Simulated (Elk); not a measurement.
# Optical-spectrum calculation, with input and output: AlP (part 2 of 2)

Continued. System: AlP (F-43m, 2 atoms in the cell). Method: DFT, PBE, all-electron APW+lo, Dirac cores, scalar-relativistic bands with second-variational spin-orbit coupling (Elk 11.2.3 (patched build)); R·Gmax 8, 10×10×10 k-mesh. The structure derives from an entry of the Crystallography Open Database. It belongs to a series of runs on one base structure; here: absorption at the P L2,3 edge.

Geometry of the input (Å; fractional positions):
```
0.0000  2.7255  2.7255
2.7255  0.0000  2.7255
2.7255  2.7255  0.0000
Al 0.0000  0.0000  0.0000
P  0.7500  0.7500  0.7500
```

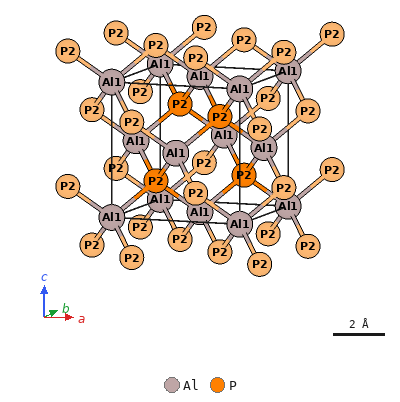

Figure 1. The structure as given in the input (ball-and-stick view of the cell 4 times as large as that of the calculation, set on its symmetry axes, seen slightly off an axis; neighbours outside the cell are drawn fainter; atoms are numbered from 1 in the order of the input).

### INFO.OUT, continued
```
Energies :
 Fermi                       :     0.11828010850454
 sum of occupied eigenvalues :     -322.16907786795
 electron kinetic            :      586.44493659076
 core electron kinetic       :      426.35627358475
 Coulomb                     :     -1130.4517181040
 Coulomb potential           :     -852.15548129419
 nuclear-nuclear             :     -102.86437500269
 electron-nuclear            :     -1204.9799416271
 Hartree                     :      177.39259852573
 Madelung                    :     -704.37397745695
 xc potential                :     -56.458533164521
 xc effective B-field        :    -0.51085514021686E-13
 external B-field            :      0.0000000000000
 exchange                    :     -40.858870914540
 correlation                 :     -1.0851090478796
 electron entropic           :    -0.17543462792656E-03
 total energy                :     -585.95093691033
 (external B-field energy excluded from total)

Charges :
 core                        :    8.000000000
 valence                     :    20.00000000
 interstitial                :    3.860979399
 muffin-tins (core leakage)
  species : 1 (Al)
   atom 1                    :    10.93871829     (  0.1064705630E-02)
  species : 2 (P)
   atom 1                    :    13.20030231     (  0.7373653687E-04)
 total in muffin-tins        :    24.13902060
 total calculated charge     :    27.99874480
 total charge                :    28.00000000
 error                       :   0.1255201771E-02

Moments :
 interstitial                :   0.1344685034E-19  0.4741026491E-20  0.8656866198E-20
 muffin-tins
  species : 1 (Al)
   atom 1                    :   0.6225262481E-21  0.2739388434E-20 -0.2199177932E-21
  species : 2 (P)
   atom 1                    :   0.4196050042E-21  0.6291416071E-21 -0.2292798098E-21
 total in muffin-tins        :   0.1042131252E-20  0.3368530041E-20 -0.4491976030E-21
 total moment                :   0.1448898160E-19  0.8109556532E-20  0.8207668595E-20

RMS change in Kohn-Sham potential (target) :   0.4102543394     (  0.1000000000E-05)
Absolute change in total energy (target)   :   0.6413659264     (  0.1000000000E-04)

[... loops left out ...]

┌──────────────────┐
│ Loop number : 15 │
└──────────────────┘

Energies :
 Fermi                       :     0.19973214225234
 sum of occupied eigenvalues :     -319.69590443205
 electron kinetic            :      586.66111192637
 core electron kinetic       :      426.45988914884
 Coulomb                     :     -1129.7599348925
 Coulomb potential           :     -852.28510749241
 nuclear-nuclear             :     -102.86437500269
 electron-nuclear            :     -1203.4341175553
 Hartree                     :      176.53855766553
 Madelung                    :     -703.61738114628
 xc potential                :     -54.071908866013
 xc effective B-field        :    -0.39949792272266E-13
 external B-field            :      0.0000000000000
 exchange                    :     -40.778878897431
 correlation                 :     -1.0881614478054
 electron entropic           :    -0.45715532150909E-03
 total energy                :     -584.96632046668
 (external B-field energy excluded from total)

Charges :
 core                        :    8.000000000
 valence                     :    20.00000000
 interstitial                :    3.984387391
 muffin-tins (core leakage)
  species : 1 (Al)
   atom 1                    :    10.99877418     (  0.1034495212E-02)
  species : 2 (P)
   atom 1                    :    13.01683843     (  0.7445570323E-04)
 total in muffin-tins        :    24.01561261
 total calculated charge     :    27.99884698
 total charge                :    28.00000000
 error                       :   0.1153023864E-02

Moments :
 interstitial                :   0.3402915130E-20  0.4866399106E-21 -0.3954031748E-20
 muffin-tins
  species : 1 (Al)
   atom 1                    :   0.6749803662E-23 -0.1881627815E-21  0.2029535732E-21
  species : 2 (P)
   atom 1                    :  -0.1208254472E-20 -0.1496387710E-20  0.3411297790E-22
 total in muffin-tins        :  -0.1201504669E-20 -0.1684550491E-20  0.2370665511E-21
 total moment                :   0.2201410461E-20 -0.1197910581E-20 -0.3716965197E-20

RMS change in Kohn-Sham potential (target) :   0.4285962911E-07 (  0.1000000000E-05)
Absolute change in total energy (target)   :   0.9698730082E-05 (  0.1000000000E-04)

Convergence targets achieved

┌──────────────────┐
│ Loop number : 16 │
└──────────────────┘

Energies :
 Fermi                       :     0.19973216732039
 sum of occupied eigenvalues :     -319.69590379625
 electron kinetic            :      586.66111276457
 core electron kinetic       :      426.45988938687
 Coulomb                     :     -1129.7599349622
 Coulomb potential           :     -852.28510754940
 nuclear-nuclear             :     -102.86437500269
 electron-nuclear            :     -1203.4341176097
 Hartree                     :      176.53855765023
 Madelung                    :     -703.61738118749
 xc potential                :     -54.071909011431
 xc effective B-field        :    -0.39949796136804E-13
 external B-field            :      0.0000000000000
 exchange                    :     -40.778878897025
 correlation                 :     -1.0881614481790
 electron entropic           :    -0.45715535828375E-03
 total energy                :     -584.96631969817
 (external B-field energy excluded from total)

Charges :
 core                        :    8.000000000
 valence                     :    20.00000000
 interstitial                :    3.984387398
 muffin-tins (core leakage)
  species : 1 (Al)
   atom 1                    :    10.99877419     (  0.1034495215E-02)
  species : 2 (P)
   atom 1                    :    13.01683842     (  0.7445570332E-04)
 total in muffin-tins        :    24.01561260
 total calculated charge     :    27.99884698
 total charge                :    28.00000000
 error                       :   0.1153023885E-02

Moments :
 interstitial                :   0.1623728256E-20  0.2340726509E-20  0.4423087494E-20
 muffin-tins
  species : 1 (Al)
   atom 1                    :   0.9367232748E-21  0.2954093962E-20 -0.2298875300E-21
  species : 2 (P)
   atom 1                    :   0.7856403455E-21 -0.3518029707E-20 -0.2723654557E-22
 total in muffin-tins        :   0.1722363620E-20 -0.5639357451E-21 -0.2571240756E-21
 total moment                :   0.3346091876E-20  0.1776790764E-20  0.4165963419E-20

┌──────────────────────────────┐
│ Self-consistent loop stopped │
└──────────────────────────────┘

Warning : the lowest level lies among the core levels :   -4.167867610      -3.599208254

Warning : core states of species 1 leak from the muffin-tin :   0.1034495215E-02

Wrote STATE.OUT
```

### File EVALCORE.OUT
```
Species :    1 (Al), atom :    1
 n =  1, l =  0, k =  1 :   -55.14987561
 n =  2, l =  0, k =  1 :   -3.599208254

Species :    2 (P), atom :    1
 n =  1, l =  0, k =  1 :   -76.14851933
 n =  2, l =  0, k =  1 :   -5.965779310
```

### File LINENGY.OUT
```
Species : 1 (Al), atom : 1
 APW functions :
  l = 0, energy derivative = 0 :   0.1500000000
  l = 1, energy derivative = 0 :   0.1500000000
  l = 2, energy derivative = 0 :   0.1500000000
  l = 3, energy derivative = 0 :   0.1500000000
  l = 4, energy derivative = 0 :   0.1500000000
  l = 5, energy derivative = 0 :   0.1500000000
  l = 6, energy derivative = 0 :   0.1500000000
  l = 7, energy derivative = 0 :   0.1500000000
  l = 8, energy derivative = 0 :   0.1500000000
  l = 9, energy derivative = 0 :   0.1500000000
  l = 10, energy derivative = 0 :   0.1500000000
 local-orbital functions :
  l.o. = 1, l = 0, energy derivative = 0 :   0.1500000000
  l.o. = 1, l = 0, energy derivative = 1 :   0.1500000000
  l.o. = 2, l = 1, energy derivative = 0 :   0.1500000000
  l.o. = 2, l = 1, energy derivative = 1 :   0.1500000000
  l.o. = 3, l = 1, energy derivative = 0 :   0.1500000000
  l.o. = 3, l = 1, energy derivative = 0 :   -2.182990145
  l.o. = 4, l = 1, energy derivative = 0 :   0.1500000000
  l.o. = 4, l = 1, energy derivative = 1 :   0.1500000000
  l.o. = 4, l = 1, energy derivative = 2 :   0.1500000000

Species : 2 (P), atom : 1
 APW functions :
  l = 0, energy derivative = 0 :   0.1500000000
  l = 1, energy derivative = 0 :   0.1500000000
  l = 2, energy derivative = 0 :   0.1500000000
  l = 3, energy derivative = 0 :   0.1500000000
  l = 4, energy derivative = 0 :   0.1500000000
  l = 5, energy derivative = 0 :   0.1500000000
  l = 6, energy derivative = 0 :   0.1500000000
  l = 7, energy derivative = 0 :   0.1500000000
  l = 8, energy derivative = 0 :   0.1500000000
  l = 9, energy derivative = 0 :   0.1500000000
  l = 10, energy derivative = 0 :   0.1500000000
 local-orbital functions :
  l.o. = 1, l = 0, energy derivative = 0 :   0.1500000000
  l.o. = 1, l = 0, energy derivative = 1 :   0.1500000000
  l.o. = 2, l = 1, energy derivative = 0 :   0.1500000000
  l.o. = 2, l = 1, energy derivative = 1 :   0.1500000000
  l.o. = 3, l = 0, energy derivative = 0 :   0.1500000000
  l.o. = 3, l = 0, energy derivative = 0 :   0.2723041532
  l.o. = 4, l = 1, energy derivative = 0 :   0.1500000000
  l.o. = 4, l = 1, energy derivative = 0 :   -4.145541423
  l.o. = 5, l = 1, energy derivative = 0 :   0.1500000000
  l.o. = 5, l = 1, energy derivative = 1 :   0.1500000000
  l.o. = 5, l = 1, energy derivative = 2 :   0.1500000000
```

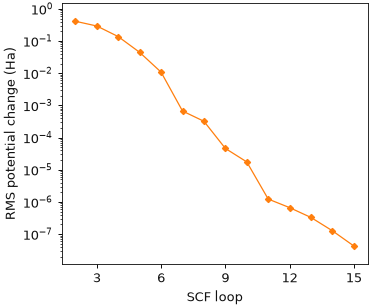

Figure 2. Convergence of the self-consistent field: RMS potential change against the SCF loop. The residual falls at every step.

### Key numbers

```tsv
quantity	value
outcome	converged
space group (tolerance 0.01 Å)	F-43m (216)
total energy	−584.966320 hartree
Fermi energy	0.199732 hartree
hardware	1 thread of Arm Neoverse V1, 24 GiB of memory available, shared host
wall time	3.9 min
peak memory	0.15 GiB
```

### Remarks

The program warns: spin-orbit splittings by the second variation are low, by 9 per cent in xenon's p shell and 22 in radon's: local-orbitals by j (lorbdm 7 and 8, zora) mend levels alone; the lowest level lies among the core levels :   -4.167867610      -3.599208254 is it the species file's wish, or a core state in the basis a second time?; core states of species 1 leak from the muffin-tin.
